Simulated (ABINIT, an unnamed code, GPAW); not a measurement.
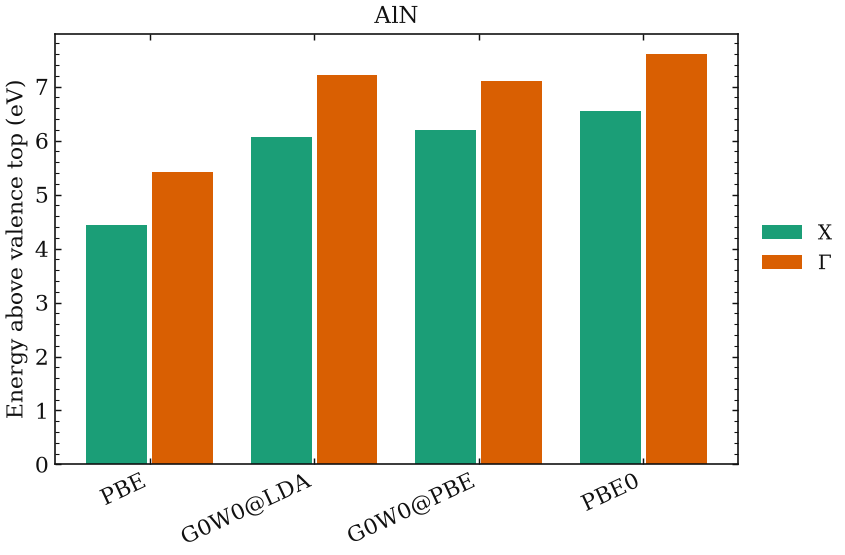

Lowest conduction level at each named k point, counted from the valence-band top at Γ, by several methods on one cell of rocksalt AlN, space group Fm-3m, 2 atoms in the primitive cell; cubic a = 4.069 Å. All runs are without spin-orbit coupling and carry no moments.

How do the methods rank at X?

Answer. From low to high: PBE 4.44, G0W0@LDA 6.06, G0W0@PBE 6.20, PBE0 6.54 eV. Too close to rank are G0W0@LDA against G0W0@PBE (different potentials, meshes, cutoffs and GW settings).

Do the methods agree on which of these conduction levels is lowest?

Answer. Yes: all put it at X.

```
  method                            program  X (eV)  Γ (eV)
     PBE  unnamed (PAW made for the crystal)    4.44    5.41
G0W0@LDA                               GPAW    6.06    7.21
G0W0@PBE                               GPAW    6.20    7.10
    PBE0                             ABINIT    6.54    7.60
```

Settings. PBE: PAW data sets made for the crystal, 8×8×8 k mesh, Fermi-Dirac smearing of 0.05 eV (unnamed code). G0W0@LDA: LDA, the program's PAW data sets (release 1.2.1) made for this functional, 6×6×6 k mesh, 650 eV cutoff, Fermi-Dirac smearing of 0.001 eV (GPAW), G0W0 with response cutoff 100 eV, frequency model plasmon pole and response bands 38, extrapolated in the response cutoff. G0W0@PBE: PBE, GPAW PAW data sets (gpaw-data 1.2.1), 8×8×8 k mesh, 600 eV cutoff, Fermi-Dirac smearing of 0.001 eV (GPAW 26.7.0), G0W0 with response cutoff 250 eV, frequency model plasmon pole and response bands 151, extrapolated in the response cutoff. PBE0: PseudoDojo NC SR PBE v0.4.1 standard, 8×8×8 k mesh, 952 eV cutoff, fixed occupations (ABINIT 10.8.3 (patched build)).

These are four of the 13 methods that were run on this cell. The runs come from different programs and meshes, which adds differences of its own. The usual form of AlN is wurtzite. G0W0@LDA and G0W0@PBE: the quasiparticle gap is taken among the few k points that were corrected. G0W0@LDA and G0W0@PBE: the long-wavelength limit can be off by a per cent or two. LDA, GGA and most meta-GGA functionals understate gaps. G0W0@LDA: the k mesh is coarse, so the values aren't converged. G0W0@PBE: the k mesh is thin for GW. PBE0: the potentials were made for another functional. The GW runs differ in bands or cutoffs.

Wall-clock times with 2 atoms in the input: PBE single point in the unnamed code, 2.1 s on one thread. Each time covers all that its run computed. The hosts were shared with other jobs. The unnamed code was a development build.
